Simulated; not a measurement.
## CdCl₂: single-point calculation

CdCl₂ (R-3m, 3 atoms in the cell), computed with DFT, revPBE, plane waves, PAW, no spin polarisation.

The structure derives from an entry of the Crystallography Open Database.

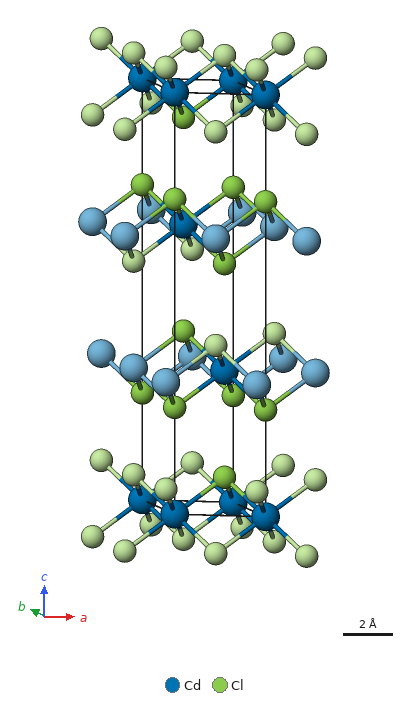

*The input geometry (ball-and-stick view of the cell 3 times as large as that of the calculation, set on its symmetry axes, seen slightly off an axis; neighbours outside the cell are drawn fainter). An atom can appear more than once, as a periodic image.*

Input:
```yaml
crystal:
  lattice:
    - [1.911318078877, 1.10350000733, 5.913422630303]
    - [-1.911318078877, 1.10350000733, 5.913422630303]
    - [0.0, -2.20700001471, 5.913422630294]
  atoms:
    - { symbol: Cd, position: [0.0, 0.0, 0.0] }
    - { symbol: Cl, position: [0.7467430377, 0.7467430377, 0.7467430377] }
    - { symbol: Cl, position: [0.2532569623, 0.2532569623, 0.2532569623] }
basis:
  ecutwfc: 420
  ecutrho_ratio: 4
kpoints:
  mp_grid: { grid: [10, 10, 10] }
hamiltonian:
  xc: revpbe
scf:
  occupations: { method: tetrahedron }
  lower_state_search: "off"
output:
  forces: true
  stress: true
```

Hardware: 4 threads of Arm Neoverse V1, 24 GiB of memory available, shared host.

Run as:
```bash
dft run input.yaml --threads 4 --pin off --max-ram 9216MiB --backend cpu --events-out ev --progress --plain --runs-dir out
```

The program's output:
```
Warning: output.forces, output.stress, relax.cell or npt_langevin: where a Kohn–Sham band that disperses or a degenerate level is filled in part under the method tetrahedron, the forces or the stress that this run publishes need not agree with its energy (scf.occupations.method in the input reference, under Limitations); prefer a smearing scheme for the forces or the stress
basis.fft_grid_basis auto: the FFT boxes are laid along the combinations [[1, 0, -1], [0, 1, -1], [0, 0, 1]] of the cell's own vectors, 3.823, 3.823 and 6.312 Å long. The dense box has 27×27×45 points. Along the cell's own vectors, as sized, it would have 45×45×45, 2.78 times as many. Of the 12 symmetry operations that the crystal satisfies within crystal.symmetry.tolerance (time reversal apart; of a slab, those that keep its plane) the dense box along the cell's own vectors carries 12, and the one as laid loses 8 of those. basis.fft_grid_basis: typed keeps the cell's own vectors: state it where this run's energies or levels are differenced outside the engine with another run's, or held beside a run that keeps those vectors.
Engine: dft, aarch64-unknown-linux-gnu
Pseudopotentials: kind: paw
Pseudopotential: Cd, paw, valence charge 20, recommended cutoff 420 eV (normal), Cd.paw
Pseudopotential: Cl, paw, valence charge 7, recommended cutoff 420 eV (normal), Cl.paw
Functional definition: revPBE
  parameter kappa = 1.245
  parameter beta = 0.06672455060314922
  exchange = pbe_x(kappa = kappa, mu = beta*pi^2/3)
  correlation = pbe_c(beta = beta)
Crystal: 3 atoms, lattice volume = 74.833 Å³
Basis set: ecut = 420 eV, 1471 PW (Γ), FFT grids on a1−a3, a2−a3, a3, exchange–correlation on 54×54×90 points (8 copies of the dense FFT grid, shifted against one another)
Bands: 21, of which v1, the nominal top of the filled ones, is band 17 counted from 1 (16 counted from 0)
Symmetry: 12 space group operations
Space group: R-3m (ITA 166), of the structure as read, at distance tolerance 4.2e-5 Å
k-points: 116 of 1000
Non-local potential: Cd, projectors of the file, l = 0: 3, l = 1: 2, l = 2: 2, l = 3: 1
Non-local potential: Cl, projectors of the file, l = 0: 2, l = 1: 2, l = 2: 2
PAW form: soft (Blöchl's): semilocal exchange-correlation on the pseudo side does not see the compensation charge
PAW frozen core: Cd, regenerated for the run's functional, and the local potential with it (the file was generated under x = pbe(κ = 0.804, μ = 0.2195149727645171), c = pbe(β = 0.06672455060314922))
PAW frozen core: Cl, regenerated for the run's functional, and the local potential with it (the file was generated under x = pbe(κ = 0.804, μ = 0.2195149727645171), c = pbe(β = 0.06672455060314922))
PAW one-centre angular grid: Cd, 590 points (default); XC on 64 Gauss nodes
PAW one-centre angular grid: Cl, 110 points (default); XC on 64 Gauss nodes
Initial density: superposition of atomic densities (neutral atoms: chi_scale 0, normalization atom), corrected by the library's trained network
Initial wavefunctions: pseudopotential atomic-orbital guess
Functional: x = revpbe(κ = 1.245, μ = 0.2195149727645171), c = pbe(β = 0.06672455060314922)
SCF iter   1: F=—  HF=-10427.925771 eV  |F-HF|=—  |Δ(HF+E_count)|=         —  Δρ=2.69e-3  dr2=5.10e-3  ethr=1.77e-3  ⟨swp⟩=6.2  Hψ=11480  notcnv=0
preconditioner: auto → Resta (q_TF=auto, 2.392 Å⁻¹)  ε∞=3.9  [insulator: Δε(μ)=3.816 eV  Ē_g=12.951 eV  n_scr=22 (ndim 8)  ℏωp=21.9 eV  f_vac=0.147  ε∞_Penn≈3.9]
SCF iter   2: F=—  HF=-10427.925647 eV  |F-HF|=—  |Δ(HF+E_count)|=   1.24e-4  Δρ=1.18e-3  dr2=9.50e-4  ethr=1.50e-5  ⟨swp⟩=2.0  Hψ=5107  notcnv=0
SCF iter   3: F=—  HF=-10427.925773 eV  |F-HF|=—  |Δ(HF+E_count)|=   1.26e-4  Δρ=3.98e-4  dr2=1.22e-4  ethr=2.79e-6  ⟨swp⟩=2.9  Hψ=4351  notcnv=0
SCF iter   4: F=—  HF=-10427.925863 eV  |F-HF|=—  |Δ(HF+E_count)|=   9.02e-5  Δρ=7.79e-5  dr2=5.09e-6  ethr=3.60e-7  ⟨swp⟩=2.9  Hψ=3990  notcnv=0
SCF iter   5: F=—  HF=-10427.925875 eV  |F-HF|=—  |Δ(HF+E_count)|=   1.18e-5  Δρ=2.49e-5  dr2=7.01e-7  ethr=1.50e-8  ⟨swp⟩=3.0  Hψ=4776  notcnv=0
SCF iter   6: F=-10427.925877 eV  HF=-10427.925877 eV  |F-HF|=1.10e-7  |Δ(HF+E_count)|=   1.55e-6  Δρ=7.49e-6  dr2=4.09e-8  ethr=2.94e-10  ⟨swp⟩=5.0  Hψ=9011  notcnv=0
SCF 1 converged in 6 iterations: F = -10427.925877 eV  dr2 = 4.09e-8
  greatest PAW one-centre occupation: 1.000 electrons in one spin orbital (limit 2), on the Cd atom at site 0 (counted from 0), in its partial waves of l = 1
```

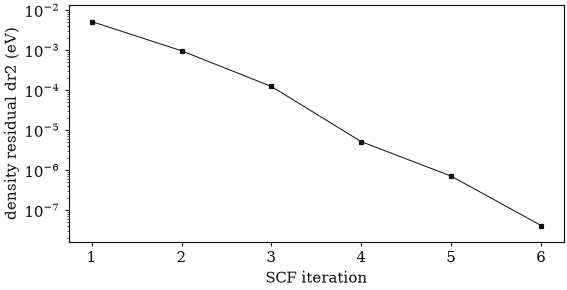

*Convergence of the self-consistent field: density residual dr2 against the SCF iteration.*

The residual falls at every step.

```
SCF converged after 6 iterations
Stability not checked: this state was not tested for a lower state beside it, because cold or Methfessel-Paxton smearing, or corrected tetrahedra, fill the levels in a way that the test cannot read (fill_not_monotonic; see scf.lower_state_search)
Free energy (F): -10427.925877 eV
Harris-Foulkes:  -10427.925877 eV  (|F-HF|=1.10e-7)
Internal energy: -10427.925877 eV  (E = F + TS)
E sigma→0 (E₀):  -10427.925877 eV
Fermi energy:    3.940298 eV
--- Per-component energies (eV) ---
  E_band       = -565.674033
  E_kinetic    = 828.063023
  E_local      = -5103.501406  (includes V_loc(G=0)·N_el)
  E_nonlocal   = 91.050238
  E_hartree    = 2310.023180
  E_xc         = -391.478585
  E_vxc        = -465.364572  (∫ρ·V_xc dr)
  E_paw        = -5414.379005  (= ΣΔE_a)
  E_vpaw       = -535.973549  (= ΣTr[D̂ρ^β])
  E_aug_tail   = 0.000191  (compensation charges beyond the density's cutoff)
  E_ewald      = -2747.560731
  E_core_change = -0.142781  (= ΣΔE_core)
  E_smearing   = -0.000000  (= −TS)
  E_closure    = 0.000000  (closes the sum)
  Σ components = -10427.925877   (vs F -10427.925877, Δ=0.00e0)
--- Forces (eV/Å), atoms counted from 1 ---
  atom   1  Cd    -0.00000000    -0.00000000     0.00000000
  atom   2  Cl     0.00000000    -0.00000000     0.34907070
  atom   3  Cl     0.00000000     0.00000000    -0.34907070
  max |Σ_I F_I| component: 1.97e-31 eV/Å
--- Stress (GPa, compression-positive) ---
        5.046110       0.000000       0.000000
        0.000000       5.046110       0.000000
        0.000000       0.000000       4.508851
  P = ⅓ Tr σ = 4.8670 GPa (48.670 kbar)
--- Band table (eV; the first three rows and the last of 116) ---
  k-point 0: bands = ["-96.1751", "-57.2681", "-57.2636", "-57.2636", "-9.8662", "-9.1367", "-2.6042", "-2.6042", "-2.4180", "-2.1484", "-2.1484", "0.9832", "3.2790", "3.2790", "3.6825", "3.7884", "3.7884", "7.7425", "10.3266", "13.1388", "13.1388"]
  k-point 1: bands = ["-96.1751", "-57.2681", "-57.2638", "-57.2637", "-9.8201", "-9.1407", "-2.5834", "-2.5691", "-2.3887", "-2.1587", "-2.1505", "0.9950", "2.9852", "3.2064", "3.5047", "3.7464", "3.7673", "8.0804", "10.6669", "12.6655", "13.3066"]
  k-point 2: bands = ["-96.1751", "-57.2681", "-57.2642", "-57.2638", "-9.6946", "-9.1518", "-2.5367", "-2.4850", "-2.3046", "-2.1841", "-2.1449", "1.0052", "2.4115", "2.9975", "3.0036", "3.7005", "3.7293", "8.7541", "11.3299", "12.2290", "13.6965"]
  k-point 115: bands = ["-96.1751", "-57.2681", "-57.2636", "-57.2636", "-9.7366", "-9.2980", "-2.6014", "-2.6014", "-2.3677", "-2.1481", "-2.1481", "1.4992", "2.6919", "3.1831", "3.1831", "3.8774", "3.8774", "8.7163", "10.3887", "13.3890", "13.3890"]
```

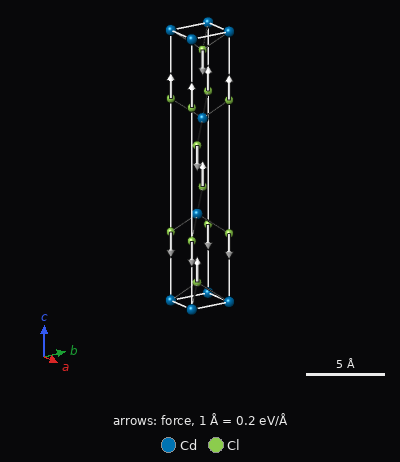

*Forces on the atoms as white arrows (ball-and-stick view of the cell 3 times as large as that of the calculation, set on its symmetry axes, seen slightly off an axis).*

The largest act on Cl2, Cl3 (0.35 eV/Å). Atoms are counted from 1 in the order of the input and aren't labelled in the picture. The geometry is not a stationary point of this energy.

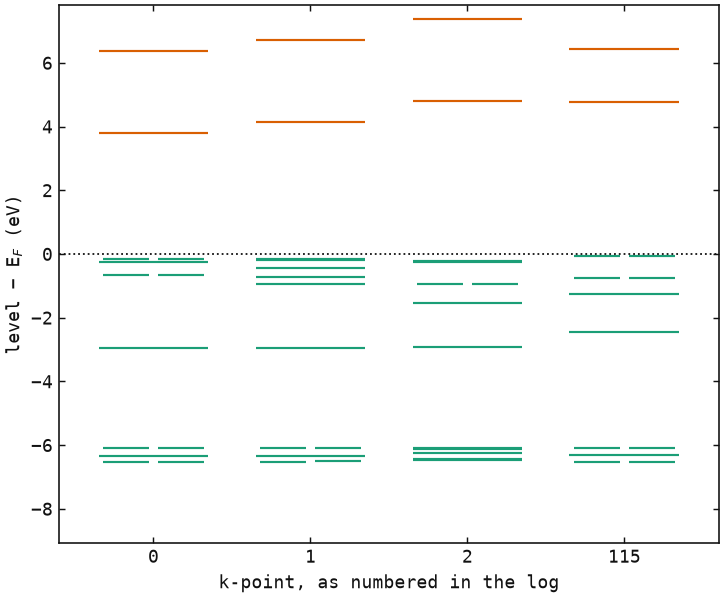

*Kohn–Sham levels near the Fermi level (dotted) at the few k-points that the log prints; levels within 0.02 eV of each other stand side by side.*

Among these points the highest filled and lowest empty levels are 3.87 eV apart; the gap on the full mesh, 3.80 eV, has an edge at a point that isn't printed.

Summary:

```json
{"quantity": "outcome", "value": "converged"}
{"quantity": "space group (tolerance 0.01 Å)", "value": "R-3m (166)"}
{"quantity": "electrons treated", "value": "34"}
{"quantity": "free energy", "value": "−10427.9259 eV"}
{"quantity": "Fermi energy", "value": "3.940 eV"}
{"quantity": "gap on the k-point mesh", "value": "3.80 eV"}
{"quantity": "pressure", "value": "4.87 GPa"}
{"quantity": "largest force (length of the vector)", "value": "0.349 eV/Å"}
{"quantity": "wall time", "value": "2.1 s (CPU time 7.8 s)"}
{"quantity": "peak memory", "value": "0.44 GiB"}
```

Notes:

Settings chosen away from the usual ones: scf.occupations.width = null, scf.occupations.method = "tetrahedron", scf.lower_state_search = "off", hamiltonian.xc = "revpbe".
